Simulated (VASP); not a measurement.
# A series of single points on Si

System: Si (P6/mmm, 1 atom in the cell).
Method: Kohn-Sham DFT of a periodic cell, PBE, VASP PAW PBE potentials, recommended, no spin polarisation (VASP 6.6.1).

The 7 runs differ only in the geometry, by an even scaling of the cell at fixed fractional positions. The structure derives from a Materials Project entry.

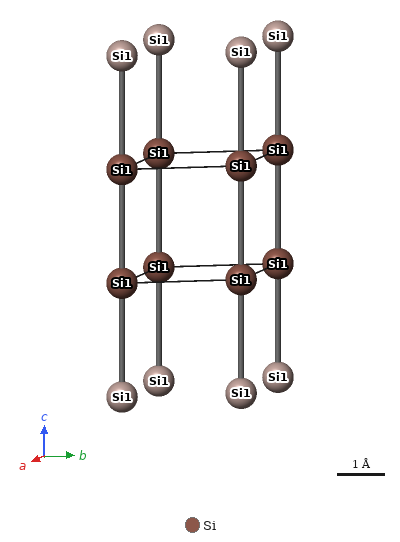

Figure 1. The structure of run 4 (ball-and-stick view of the cell of the calculation, seen slightly off an axis; neighbours outside the cell are drawn fainter; atoms are numbered from 1 in the order of the input).

## INCAR of run 4
```
SYSTEM = Si
PREC = Accurate ; ENCUT = 520
EDIFF = 1E-7 ; ISMEAR = -1
SIGMA = 0.05 ; LREAL = .False.
LASPH = .True. ; NELM = 100
ALGO = Normal ; ISIF = 2
LWAVE = .False. ; LCHARG = .False.
GGA = PE ; NBANDS = 8
```

## KPOINTS of run 4
```
Automatic mesh
0
Gamma
  12 12 11
  0 0 0
```

## POSCAR of run 4
```
Si
1.0
    2.6205428149      0.0000000000      0.0000000000
   -1.3102714075      2.2694566494      0.0000000000
    0.0000000000      0.0000000000      2.4663543900
Si
1
Direct
    0.0000000000      0.0000000000      0.0000000000
```

Command:
```bash
cat potpaw_PBE.64/Si/POTCAR > POTCAR
mpirun -np 1 vasp_std > vasp.out
```

Lattice vectors (Å) and fractional positions of run 4:
```
   2.620543    0.000000    0.000000
  -1.310271    2.269457    0.000000
   0.000000    0.000000    2.466354
Si  0.000000  0.000000  0.000000
```

Run 6 has the same physical settings and fractional positions; its lattice vectors (Å) are:
```
   2.655028    0.000000    0.000000
  -1.327514    2.299321    0.000000
   0.000000    0.000000    2.498810
```

## Results, with one run withheld

| run | volume per atom (Å³) | free energy per atom, from the lowest run given (meV) | pressure (GPa) |
| --- | --- | --- | --- |
| 1 | 13.788 | 42.65 | 11.69 |
| 2 | 14.081 | 24.20 | 8.49 |
| 3 | 14.375 | 11.31 | 5.61 |
| 4 | 14.668 | 3.41 | 3.03 |
| 5 | 14.961 | 0.00 | 0.71 |
| 6 | 15.255 | ? | ? |
| 7 | 15.548 | 4.78 | −3.20 |

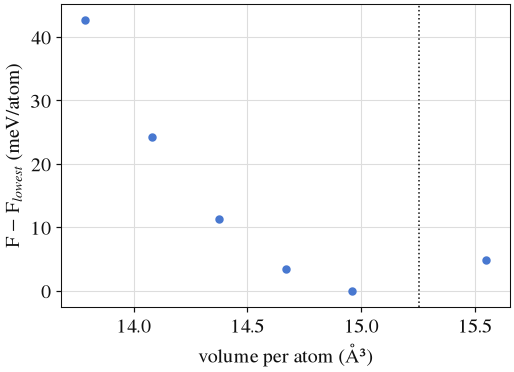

Figure 2. Free energy per atom of the runs given; the dotted line marks run 6.

Fit the runs given and predict run 6.

A cubic polynomial in V^(−2/3) (the Birch–Murnaghan form), fitted to the 6 runs given, misses them by at most 0.01 meV per atom. With x = V^(−2/3) − 0.16778 Å⁻², it reads F = 6.0033 + 3280.6 x + 4.3461e+05 x² + 7.6001e+05 x³ (meV per atom). At run 6 it gives 0.59 meV per atom, and the run itself gives 0.60. The slope of the fit gives a pressure −dF/dV of −1.34 GPa there, and the run prints −1.36 GPa. The fit has its minimum at 15.061 Å³ per atom, where V d²F/dV² gives 108 GPa. Cell shape and fractional positions are held, so this is the stiffness under even scaling; the relaxed bulk modulus wasn't computed.

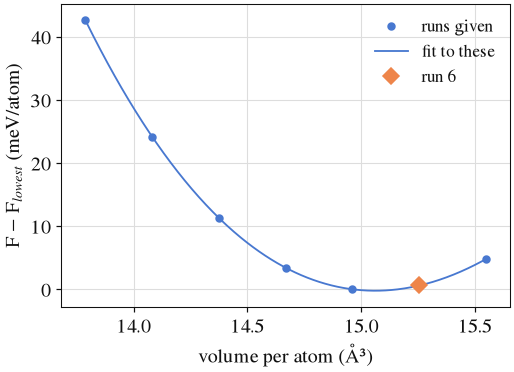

Figure 3. The fit and the withheld run.

## OSZICAR and lines of OUTCAR (run 6)
```
N       E                     dE             d eps       ncg     rms          rms(c)
DAV:   1    -0.239217671631E+01   -0.23922E+01   -0.18105E+03  1960   0.381E+02
DAV:   2    -0.510943508602E+01   -0.27173E+01   -0.26000E+01  2656   0.310E+01
DAV:   3    -0.512880527980E+01   -0.19370E-01   -0.19339E-01  2168   0.276E+00
DAV:   4    -0.512883130620E+01   -0.26026E-04   -0.26025E-04  2896   0.103E-01
DAV:   5    -0.512883131262E+01   -0.64257E-08   -0.67828E-08  2144   0.115E-03    0.280E+00
DAV:   6    -0.512489347820E+01    0.39378E-02   -0.26339E-03  2176   0.241E-01    0.160E+00
DAV:   7    -0.512242677501E+01    0.24667E-02   -0.58249E-03  2120   0.368E-01    0.165E-01
DAV:   8    -0.512242147210E+01    0.53029E-05   -0.20451E-04  2368   0.836E-02    0.352E-02
DAV:   9    -0.512241865533E+01    0.28168E-05   -0.11279E-05  2408   0.199E-02    0.971E-03
DAV:  10    -0.512241845574E+01    0.19959E-06   -0.66864E-07  2576   0.524E-03    0.550E-04
DAV:  11    -0.512241843535E+01    0.20391E-07   -0.17837E-08  1320   0.100E-03
   1 F= -.51224184E+01 E0= -.51207883E+01  d E =-.326031E-02
[... from OUTCAR:]
  free energy    TOTEN  =        -5.12241844 eV
  energy without entropy =       -5.11915812  energy(sigma->0) =       -5.12078828
 E-fermi :   9.1589     XC(G=0): -10.9099     alpha+bet :-15.7228
  free  energy   TOTEN  =        -5.1224184353 eV
  energy  without entropy=       -5.1191581206  energy(sigma->0) =       -5.12078828
```

Wall times: PBE single point, 4.1 s; PBE equation of state (6 runs), 4.9 to 7 s each. They ran on one MPI rank of Intel Xeon 6975P-C (Granite Rapids). The times give a sense of scale, and aren't a controlled comparison. The hosts were shared with other jobs.
